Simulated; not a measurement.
# Run report: Al₇C₃N₃, single-point calculation

Al₇C₃N₃ (P6₃mc, 26 atoms in the cell), computed with DFT, PBE, plane waves, PAW.

The structure derives from a Materials Project entry. The run did not end well.

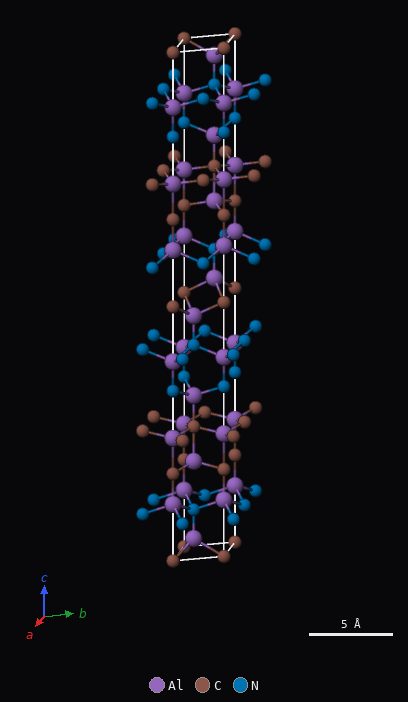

*The structure (ball-and-stick view of the cell of the calculation, seen slightly off an axis; bonded neighbours outside the cell are drawn too).*

Input
```yaml
crystal:
  lattice:
    - [3.2513661936, 0.0, 0.0]
    - [-1.6256830968, 2.8157657206, 0.0]
    - [0.0, 0.0, 32.079336]
  atoms:
    - { symbol: Al, position: [0.0, 0.0, 0.611106] }
    - { symbol: Al, position: [0.0, 0.0, 0.391734] }
    - { symbol: Al, position: [0.0, 0.0, 0.111106] }
    - { symbol: Al, position: [0.3333333333, 0.6666666667, 0.683624] }
    - { symbol: Al, position: [0.3333333333, 0.6666666667, 0.969847] }
    - { symbol: Al, position: [0.0, 0.0, 0.241368] }
    - { symbol: Al, position: [0.3333333333, 0.6666666667, 0.531654] }
    - { symbol: Al, position: [0.3333333333, 0.6666666667, 0.812961] }
    - { symbol: Al, position: [0.0, 0.0, 0.891734] }
    - { symbol: Al, position: [0.6666666667, 0.3333333333, 0.469847] }
    - { symbol: Al, position: [0.6666666667, 0.3333333333, 0.031654] }
    - { symbol: Al, position: [0.6666666667, 0.3333333333, 0.312961] }
    - { symbol: Al, position: [0.6666666667, 0.3333333333, 0.183624] }
    - { symbol: Al, position: [0.0, 0.0, 0.741368] }
    - { symbol: C, position: [0.6666666667, 0.3333333333, 0.25197] }
    - { symbol: C, position: [0.0, 0.0, 0.499797] }
    - { symbol: C, position: [0.3333333333, 0.6666666667, 0.75197] }
    - { symbol: C, position: [0.0, 0.0, 0.999797] }
    - { symbol: C, position: [0.0, 0.0, 0.671202] }
    - { symbol: C, position: [0.0, 0.0, 0.171202] }
    - { symbol: "N", position: [0.3333333333, 0.6666666667, 0.912123] }
    - { symbol: "N", position: [0.6666666667, 0.3333333333, 0.412123] }
    - { symbol: "N", position: [0.0, 0.0, 0.334008] }
    - { symbol: "N", position: [0.0, 0.0, 0.834008] }
    - { symbol: "N", position: [0.6666666667, 0.3333333333, 0.088508] }
    - { symbol: "N", position: [0.3333333333, 0.6666666667, 0.588508] }
kpoints:
  mp_grid: { grid: [12, 12, 1] }
scf:
  occupations: { method: fermi_dirac, width: 0.05 }
  mixing: { preconditioner: kerker_dos }
  algorithm: direct_min
hamiltonian:
  xc: pbe
  pseudopotentials: { kind: paw }
output:
  forces: true
  stress: true
  populations: true
  efg:
    quadrupole_moments_barn: { Al: 0.1466, "N": 0.02044 }
    contact_densities: true
```

Launched with:
```bash
dft run input.yaml --threads 1 --pin off --max-ram 2560MiB --backend cpu --events-out ev --progress --plain --runs-dir out
```

The program's output
```
Engine: dft, aarch64-unknown-linux-gnu
Pseudopotentials: kind: paw
Pseudopotential: Al, paw, valence charge 3, recommended cutoff 420 eV (normal), Al.paw
Pseudopotential: C, paw, valence charge 4, recommended cutoff 420 eV (normal), C.paw
Pseudopotential: N, paw, valence charge 5, recommended cutoff 420 eV (normal), N.paw
Functional definition: PBE
  parameter kappa = 0.804
  parameter beta = 0.06672455060314922
  exchange = pbe_x(kappa = kappa, mu = beta*pi^2/3)
  correlation = pbe_c(beta = beta)
Crystal: 26 atoms, lattice volume = 293.689 Å³
Basis set: ecut = 420 eV, 5879 PW (Γ), exchange–correlation on 48×48×432 points (8 copies of the dense FFT grid, shifted against one another)
Bands: 74, of which v1, the nominal top of the filled ones, is band 48 counted from 1 (47 counted from 0)
Symmetry: 12 space group operations
Space group: P63mc (ITA 186), of the structure as read, at distance tolerance 6.6e-5 Å
k-points: 19 of 144
Non-local potential: Al, projectors of the file, l = 0: 2, l = 1: 2, l = 2: 1
Non-local potential: C, projectors of the file, l = 0: 2, l = 1: 2, l = 2: 1
Non-local potential: N, projectors of the file, l = 0: 2, l = 1: 2, l = 2: 1
PAW form: soft (Blöchl's): semilocal exchange-correlation on the pseudo side does not see the compensation charge
PAW one-centre angular grid: Al, 110 points (default); XC on 64 Gauss nodes
PAW one-centre angular grid: C, 110 points (default); XC on 64 Gauss nodes
PAW one-centre angular grid: N, 110 points (default); XC on 64 Gauss nodes
Initial density: superposition of atomic densities (neutral atoms: chi_scale 0, normalization atom), corrected by the library's trained network
Initial wavefunctions: pseudopotential atomic-orbital guess
Functional: x = pbe(κ = 0.804, μ = 0.2195149727645171), c = pbe(β = 0.06672455060314922)
SCF iter   1: F=—  HF=-11349.986421 eV  |F-HF|=—  |Δ(HF+E_count)|=         —  Δρ=3.66e-3  dr2=5.81e-1  ethr=1.77e-3  ⟨swp⟩=12.9  Hψ=8602  notcnv=0
SCF iter   2: F=—  HF=-11349.976163 eV  |F-HF|=—  |Δ(HF+E_count)|=   1.03e-2  Δρ=2.62e-3  dr2=4.58e-1  ethr=6.05e-4  ⟨swp⟩=2.5  Hψ=2795  notcnv=0
iter 3 solved again at ethr=1.38e-6 eV; its pass at ethr=4.77e-4 eV (dr2=1.33e-3 eV) is discarded
SCF iter   3: F=—  HF=-11349.942569 eV  |F-HF|=—  |Δ(HF+E_count)|=   3.36e-2  Δρ=4.29e-4  dr2=1.46e-3  ethr=1.38e-6  ⟨swp⟩=4.5  Hψ=6471  notcnv=0  defer=10
SCF iter   4: F=—  HF=-11349.942283 eV  |F-HF|=—  |Δ(HF+E_count)|=   2.86e-4  Δρ=6.00e-5  dr2=1.31e-5  ethr=1.38e-6  ⟨swp⟩=2.4  Hψ=2355  notcnv=0  defer=5
```

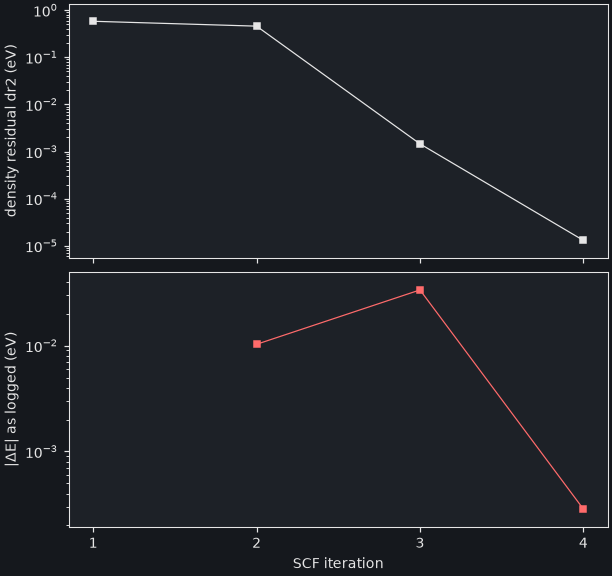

*Convergence of the self-consistent field: density residual dr2 and size of the energy change against the SCF iteration.*

The run ended after 4 iterations.

What the run reported

```csv
quantity,value
outcome,stopped at the time limit
space group (tolerance 0.01 Å),P6₃mc (186)
hardware,"1 thread of Arm Neoverse V2, 24 GiB of memory available, shared host"
wall time,2.2 min
peak memory,1 GiB
```

Settings chosen away from the usual ones: scf.mixing.preconditioner = "kerker_dos", scf.algorithm = "direct_min". The run was cut off by its time limit, so the output is incomplete.
